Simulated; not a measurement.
**Run report: Si, geometry relaxation (part 1 of 2)**

- system: Si (slab, 8 atoms in the cell)
- method: DFT PBEsol, scalar-relativistic, plane waves, PAW, no spin polarisation

The structure derives from a Materials Project entry. The input holds or restrains some coordinates. It belongs to a series of runs on one base structure; here: clean slab, lower half held. Figures and captions count atoms from 1; the log counts them from 0 in places.

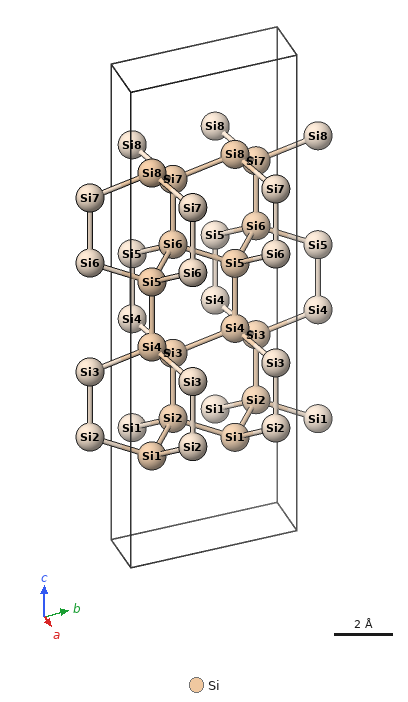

**Figure 1.** The starting structure (ball-and-stick view of the 1 × 2 repeat of the cell, with the vacuum cut short, seen slightly off an axis; neighbours outside the cell are drawn fainter; atoms are numbered from 1 in the order of the input). An atom can appear more than once, as a periodic image.

Input:
```yaml
crystal:
  lattice:
    - [3.8248883574, 0.0, 0.0]
    - [-1.9124441787, 3.3124504841, 0.0]
    - [0.0, 0.0, 27.2832821523]
  atoms:
    - { symbol: Si, position: [0.6666666667, 0.3333333333, 0.3115460945] }
    - { symbol: Si, position: [0.3333333333, 0.6666666667, 0.3407519223] }
    - { symbol: Si, position: [0.3333333333, 0.6666666667, 0.4274467556] }
    - { symbol: Si, position: [0.6666666667, 0.3333333333, 0.4566525834] }
    - { symbol: Si, position: [0.6666666667, 0.3333333333, 0.5433474166] }
    - { symbol: Si, position: [0.3333333333, 0.6666666667, 0.5725532444] }
    - { symbol: Si, position: [0.3333333333, 0.6666666667, 0.6592480777] }
    - { symbol: Si, position: [0.6666666667, 0.3333333333, 0.6884539055] }
basis:
  ecutwfc: 420
kpoints:
  mp_grid: { grid: [9, 9, 1] }
hamiltonian:
  xc: pbesol
scf:
  occupations: { method: gaussian, width: 0.05 }
output:
  forces: true
  eigenvalues: true
relax:
  adjacent_minimum: "off"
  f_tol: 0.03
  max_steps: 70
  constraints: [{ sites: [0, 1, 2, 3] }]
efield:
  axis: 3
  dipole_correction: true
  ramp_width: 0.04
```

Launched with:
```bash
dft run input.yaml --threads 2 --pin off --max-ram 5120MiB --backend cpu --events-out ev --progress --plain --runs-dir out
```

Log:
```
Engine: dft, x86_64-unknown-linux-gnu
Pseudopotentials: kind: paw
Pseudopotential: Si, paw, valence charge 4, recommended cutoff 420 eV (normal), Si.paw
Functional definition: PBEsol
  exchange = pbesol_x
  correlation = pbesol_c
Crystal: 8 atoms, lattice volume = 345.672 Å³
Basis set: ecut = 420 eV, 6763 PW (Γ), exchange–correlation on 54×54×384 points (8 copies of the dense FFT grid, shifted against one another)
Bands: 24, of which v1, the nominal top of the filled ones, is band 16 counted from 1 (15 counted from 0)
Symmetry: 6 space group operations
k-points: 12 of 81 (time reversal used)
Non-local potential: Si, projectors of the file, l = 0: 2, l = 1: 2, l = 2: 2
PAW form: soft (Blöchl's): semilocal exchange-correlation on the pseudo side does not see the compensation charge
PAW frozen core: Si, regenerated for the run's functional, and the local potential with it (the file was generated under x = pbe(κ = 0.804, μ = 0.2195149727645171), c = pbe(β = 0.06672455060314922))
PAW one-centre angular grid: Si, 110 points (default); XC on 64 Gauss nodes
Initial density: superposition of atomic densities (neutral atoms: chi_scale 0, normalization atom), corrected by the library's trained network
Initial wavefunctions: pseudopotential atomic-orbital guess
Functional: x = pbesol(κ = 0.804, μ = 0.12345679012345678), c = pbesol(β = 0.046)
SCF iter   1: F=—  HF=-4969.118360 eV  |F-HF|=—  |Δ(HF+E_count)|=         —  Δρ=3.10e-3  dr2=1.93e-1  ethr=1.77e-3  p=0.000 e·Å  D=7.28e-14 V/Å  ΔV_dip=-0.00 eV  dr2_dipole=9.13e-10  V_vac-E_F(+/−)=5.08/5.08 eV  ⟨swp⟩=8.8  Hψ=1999  notcnv=0  defer=8
efield: sawtooth ramp at fractional position 0.9800 (placed from the atoms, in the widest stretch of the axis that holds none; the zero of the levels goes with the place), width 0.0400; the density the first Hamiltonian is built on has a dipole p = 0.000 e·Å; the dipole correction subtracts the counter field D = 7.28e-14 V/Å, which shifts the + side's vacuum level by -0.00 eV against the − side's; the planar-averaged density in the ramp window peaks in size at 1.7e-5 e/Å³
preconditioner: auto → LDOS  [insulator: Δε(μ)=0.144 eV  Ē_g=7.417 eV  σ=0.050 eV  W_gap=0.90  n_scr=14 (ndim 8)  ℏωp=11.3 eV  f_vac=0.468  D(μ)=2.75/eV (n_scr^D=10)  ε∞_Penn≈3.3  β→1.0]
SCF iter   2: F=—  HF=-4969.096355 eV  |F-HF|=—  |Δ(HF+E_count)|=   2.20e-2  Δρ=1.24e-3  dr2=1.72e-2  ethr=6.02e-4  p=-0.000 e·Å  D=-7.38e-6 V/Å  ΔV_dip=0.00 eV  dr2_dipole=4.97e-8  V_vac-E_F(+/−)=4.92/4.92 eV  ⟨swp⟩=3.5  Hψ=618  notcnv=0  defer=22
SCF iter   3: F=—  HF=-4969.094224 eV  |F-HF|=—  |Δ(HF+E_count)|=   2.13e-3  Δρ=6.08e-4  dr2=6.89e-3  ethr=5.36e-5  p=-0.000 e·Å  D=-1.12e-6 V/Å  ΔV_dip=0.00 eV  dr2_dipole=9.17e-9  V_vac-E_F(+/−)=4.89/4.89 eV  ⟨swp⟩=2.2  Hψ=492  notcnv=0  defer=23
SCF iter   4: F=—  HF=-4969.093353 eV  |F-HF|=—  |Δ(HF+E_count)|=   8.71e-4  Δρ=1.88e-4  dr2=6.01e-4  ethr=2.15e-5  p=-0.000 e·Å  D=-1.12e-6 V/Å  ΔV_dip=0.00 eV  dr2_dipole=2.42e-9  V_vac-E_F(+/−)=4.86/4.86 eV  ⟨swp⟩=2.3  Hψ=456  notcnv=0  defer=23
iter 5 did not close the SCF: its close was put off for the readings that it lacked (scf_convergence_deferred on its scf_iter line)
SCF iter   5: F=-4969.093260 eV  HF=-4969.093266 eV  |F-HF|=5.71e-6  |Δ(HF+E_count)|=   8.73e-5  Δρ=5.21e-5  dr2=2.20e-5  ethr=1.88e-6  p=-0.000 e·Å  D=-9.24e-7 V/Å  ΔV_dip=0.00 eV  dr2_dipole=3.43e-10  V_vac-E_F(+/−)=4.84/4.84 eV  ⟨swp⟩=2.3  Hψ=436  notcnv=0  defer=23
SCF iter   6: F=-4969.093270 eV  HF=-4969.093269 eV  |F-HF|=7.43e-7  |Δ(HF+E_count)|=   3.14e-6  Δρ=1.41e-5  dr2=1.63e-6  ethr=6.86e-8  p=-0.000 e·Å  D=-4.24e-7 V/Å  ΔV_dip=0.00 eV  dr2_dipole=3.31e-12  V_vac-E_F(+/−)=4.83/4.83 eV  ⟨swp⟩=12.4  Hψ=1841  notcnv=0
SCF 1 converged in 6 iterations: F = -4969.093270 eV  dr2 = 1.63e-6
  greatest PAW one-centre occupation: 0.667 electrons in one spin orbital (limit 2), on the Si atom at site 7 (counted from 0), in its partial waves of l = 0
relax step   1: F+E_penalty+E_count = -4969.09327000 eV  Δ(F+E_penalty+E_count) = +0.000e0 eV  max|allowed force component| = 7.254e-1 eV/Å  Δτ_max = 0.0000 Å  (6 SCF iters, dr2 threshold 2.25e-5 eV, accepted)
Initial density: handed on by an earlier stage of this run
Initial wavefunctions: those handed on with the density
iter 1 solved again at ethr=2.73e-3 eV; its pass at ethr=3.10e-3 eV (dr2=8.72e-1 eV) is discarded
SCF iter   1: F=—  HF=-4969.135834 eV  |F-HF|=—  |Δ(HF+E_count)|=         —  Δρ=2.57e-3  dr2=7.82e-1  ethr=2.73e-3  p=-0.000 e·Å  D=-4.09e-7 V/Å  ΔV_dip=0.00 eV  dr2_dipole=5.78e-1  V_vac-E_F(+/−)=4.79/4.79 eV  ⟨swp⟩=1.0  Hψ=1005  notcnv=0  defer=24
efield: sawtooth ramp at fractional position 0.9800 (handed on by an earlier solve), width 0.0400; the density the first Hamiltonian is built on has a dipole p = -0.000 e·Å; the dipole correction subtracts the counter field D = -4.09e-7 V/Å, which shifts the + side's vacuum level by +0.00 eV against the − side's; the planar-averaged density in the ramp window peaks in size at 9.2e-8 e/Å³
preconditioner: auto → LDOS  [insulator: Δε(μ)=0.104 eV  Ē_g=7.445 eV  σ=0.050 eV  W_gap=0.85  n_scr=14 (ndim 8)  ℏωp=11.3 eV  f_vac=0.474  D(μ)=3.36/eV (n_scr^D=10)  ε∞_Penn≈3.3  β→1.0]
SCF iter   2: F=—  HF=-4969.136598 eV  |F-HF|=—  |Δ(HF+E_count)|=   7.64e-4  Δρ=2.51e-3  dr2=9.46e-1  ethr=2.44e-3  p=0.014 e·Å  D=7.09e-3 V/Å  ΔV_dip=-0.19 eV  dr2_dipole=6.80e-1  V_vac-E_F(+/−)=4.69/4.89 eV  ⟨swp⟩=1.0  Hψ=264  notcnv=0  defer=24
SCF iter   3: F=—  HF=-4969.126956 eV  |F-HF|=—  |Δ(HF+E_count)|=   9.64e-3  Δρ=1.80e-4  dr2=3.33e-4  ethr=2.44e-3  p=0.006 e·Å  D=3.39e-3 V/Å  ΔV_dip=-0.09 eV  dr2_dipole=1.38e-4  V_vac-E_F(+/−)=4.75/4.84 eV  ⟨swp⟩=1.0  Hψ=264  notcnv=0  defer=24
SCF iter   4: F=—  HF=-4969.127002 eV  |F-HF|=—  |Δ(HF+E_count)|=   4.52e-5  Δρ=5.11e-5  dr2=5.60e-5  ethr=1.04e-6  p=0.006 e·Å  D=3.37e-3 V/Å  ΔV_dip=-0.09 eV  dr2_dipole=1.58e-5  V_vac-E_F(+/−)=4.75/4.85 eV  ⟨swp⟩=2.0  Hψ=482  notcnv=0  defer=24
SCF iter   5: F=-4969.126987 eV  HF=-4969.127000 eV  |F-HF|=1.37e-5  |Δ(HF+E_count)|=   1.14e-6  Δρ=2.09e-5  dr2=1.10e-5  ethr=1.03e-7  p=0.006 e·Å  D=3.39e-3 V/Å  ΔV_dip=-0.09 eV  dr2_dipole=4.30e-6  V_vac-E_F(+/−)=4.75/4.85 eV  ⟨swp⟩=14.9  Hψ=1695  notcnv=0
SCF 2 converged in 5 iterations: F = -4969.126987 eV  dr2 = 1.10e-5
  greatest PAW one-centre occupation: 0.667 electrons in one spin orbital (limit 2), on the Si atom at site 0 (counted from 0), in its partial waves of l = 0
relax step   2: F+E_penalty+E_count = -4969.12698673 eV  Δ(F+E_penalty+E_count) = -3.372e-2 eV  max|allowed force component| = 3.015e-1 eV/Å  Δτ_max = 0.0826 Å  (5 SCF iters, dr2 threshold 3.29e-5 eV, accepted)
iter 1 solved again at ethr=3.94e-4 eV; its pass at ethr=3.10e-3 eV (dr2=1.26e-1 eV) is discarded
SCF iter   1: F=—  HF=-4969.133313 eV  |F-HF|=—  |Δ(HF+E_count)|=         —  Δρ=1.06e-3  dr2=1.16e-1  ethr=3.94e-4  p=0.006 e·Å  D=3.39e-3 V/Å  ΔV_dip=-0.09 eV  dr2_dipole=7.99e-2  V_vac-E_F(+/−)=4.74/4.83 eV  ⟨swp⟩=1.0  Hψ=927  notcnv=0  defer=24
efield: sawtooth ramp at fractional position 0.9800 (handed on by an earlier solve), width 0.0400; the density the first Hamiltonian is built on has a dipole p = 0.006 e·Å; the dipole correction subtracts the counter field D = 3.39e-3 V/Å, which shifts the + side's vacuum level by -0.09 eV against the − side's; the planar-averaged density in the ramp window peaks in size at 7.0e-8 e/Å³
preconditioner: auto → LDOS  [insulator: Δε(μ)=0.083 eV  Ē_g=7.446 eV  σ=0.050 eV  W_gap=0.75  n_scr=14 (ndim 8)  ℏωp=11.3 eV  f_vac=0.474  D(μ)=3.78/eV (n_scr^D=12)  ε∞_Penn≈3.3  β→1.0]
SCF iter   2: F=—  HF=-4969.132575 eV  |F-HF|=—  |Δ(HF+E_count)|=   7.38e-4  Δρ=7.80e-4  dr2=7.92e-2  ethr=3.61e-4  p=0.011 e·Å  D=5.67e-3 V/Å  ΔV_dip=-0.15 eV  dr2_dipole=5.63e-2  V_vac-E_F(+/−)=4.71/4.86 eV  ⟨swp⟩=1.0  Hψ=264  notcnv=0  defer=24
SCF iter   3: F=—  HF=-4969.131778 eV  |F-HF|=—  |Δ(HF+E_count)|=   7.98e-4  Δρ=6.01e-5  dr2=9.88e-5  ethr=2.47e-4  p=0.009 e·Å  D=4.62e-3 V/Å  ΔV_dip=-0.13 eV  dr2_dipole=5.05e-5  V_vac-E_F(+/−)=4.73/4.85 eV  ⟨swp⟩=1.0  Hψ=264  notcnv=0  defer=24
SCF iter   4: F=—  HF=-4969.131879 eV  |F-HF|=—  |Δ(HF+E_count)|=   1.02e-4  Δρ=2.03e-5  dr2=2.68e-5  ethr=1.78e-8  p=0.009 e·Å  D=4.69e-3 V/Å  ΔV_dip=-0.13 eV  dr2_dipole=1.74e-5  V_vac-E_F(+/−)=4.73/4.85 eV  ⟨swp⟩=14.8  Hψ=1876  notcnv=0
SCF iter   5: F=-4969.131875 eV  HF=-4969.131880 eV  |F-HF|=4.61e-6  |Δ(HF+E_count)|=   5.08e-8  Δρ=8.23e-6  dr2=3.23e-6  ethr=1.78e-8  p=0.009 e·Å  D=4.69e-3 V/Å  ΔV_dip=-0.13 eV  dr2_dipole=1.66e-6  V_vac-E_F(+/−)=4.73/4.85 eV  ⟨swp⟩=3.8  Hψ=1061  notcnv=0
SCF 3 converged in 5 iterations: F = -4969.131875 eV  dr2 = 3.23e-6
  greatest PAW one-centre occupation: 0.668 electrons in one spin orbital (limit 2), on the Si atom at site 0 (counted from 0), in its partial waves of l = 0
relax step   3: F+E_penalty+E_count = -4969.13187492 eV  Δ(F+E_penalty+E_count) = -4.888e-3 eV  max|allowed force component| = 2.543e-2 eV/Å  Δτ_max = 0.0288 Å  (5 SCF iters, dr2 threshold 5.68e-6 eV, accepted)
iter 1 solved again at ethr=9.01e-9 eV; its pass at ethr=3.10e-3 eV (dr2=2.88e-6 eV) is discarded
SCF iter   1: F=—  HF=-4969.131826 eV  |F-HF|=—  |Δ(HF+E_count)|=         —  Δρ=8.01e-6  dr2=2.89e-6  ethr=9.01e-9  p=0.009 e·Å  D=4.69e-3 V/Å  ΔV_dip=-0.13 eV  dr2_dipole=1.41e-6  V_vac-E_F(+/−)=4.73/4.85 eV  ⟨swp⟩=1.0  Hψ=864  notcnv=0
efield: sawtooth ramp at fractional position 0.9800 (handed on by an earlier solve), width 0.0400; the density the first Hamiltonian is built on has a dipole p = 0.009 e·Å; the dipole correction subtracts the counter field D = 4.69e-3 V/Å, which shifts the + side's vacuum level by -0.13 eV against the − side's; the planar-averaged density in the ramp window peaks in size at 7.8e-8 e/Å³
preconditioner: auto → LDOS  [insulator: Δε(μ)=0.082 eV  Ē_g=7.446 eV  σ=0.050 eV  W_gap=0.75  n_scr=14 (ndim 8)  ℏωp=11.3 eV  f_vac=0.474  D(μ)=3.91/eV (n_scr^D=12)  ε∞_Penn≈3.3  β→1.0]
SCF iter   2: F=—  HF=-4969.131879 eV  |F-HF|=—  |Δ(HF+E_count)|=   5.31e-5  Δρ=3.29e-6  dr2=3.05e-7  ethr=9.01e-9  p=0.009 e·Å  D=4.69e-3 V/Å  ΔV_dip=-0.13 eV  dr2_dipole=7.93e-8  V_vac-E_F(+/−)=4.73/4.86 eV  ⟨swp⟩=1.0  Hψ=264  notcnv=0
SCF iter   3: F=—  HF=-4969.131879 eV  |F-HF|=—  |Δ(HF+E_count)|=  2.92e-10  Δρ=1.74e-6  dr2=1.38e-7  ethr=3.13e-10  p=0.009 e·Å  D=4.70e-3 V/Å  ΔV_dip=-0.13 eV  dr2_dipole=4.83e-8  V_vac-E_F(+/−)=4.73/4.86 eV  ⟨swp⟩=5.2  Hψ=1017  notcnv=0
SCF iter   4: F=-4969.131879 eV  HF=-4969.131879 eV  |F-HF|=1.48e-8  |Δ(HF+E_count)|=   2.98e-9  Δρ=8.23e-7  dr2=1.61e-8  ethr=3.13e-10  p=0.009 e·Å  D=4.70e-3 V/Å  ΔV_dip=-0.13 eV  dr2_dipole=2.78e-9  V_vac-E_F(+/−)=4.73/4.86 eV  ⟨swp⟩=4.2  Hψ=881  notcnv=0
SCF 4 converged in 4 iterations: F = -4969.131879 eV  dr2 = 1.61e-8
relax step   4: F+E_penalty+E_count = -4969.13187947 eV  Δ(F+E_penalty+E_count) = -4.550e-6 eV  max|allowed force component| = 2.534e-2 eV/Å  Δτ_max = 0.0000 Å  (4 SCF iters, accepted)
```

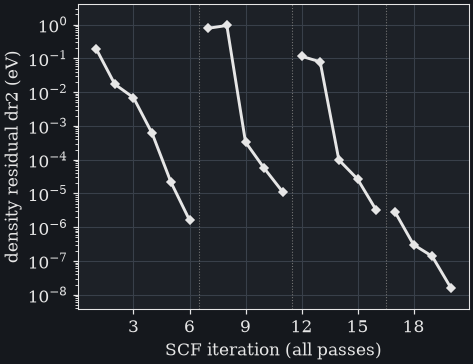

**Figure 2.** Convergence of the self-consistent field: density residual dr2 against the SCF iteration. The dotted lines part the SCF passes of the relaxation: geometry steps, rejected trials and re-solves on a re-selected basis. The passes take 6, 5, 5 and 4 iterations.

Run time: a run of the PBEsol relaxation behind this (8 atoms in its input) took 9.5 s of wall time on 2 threads of Intel Xeon 6975P-C (Granite Rapids), with a peak memory of 0.57 GiB. The host was shared with other jobs. The program was a development build.
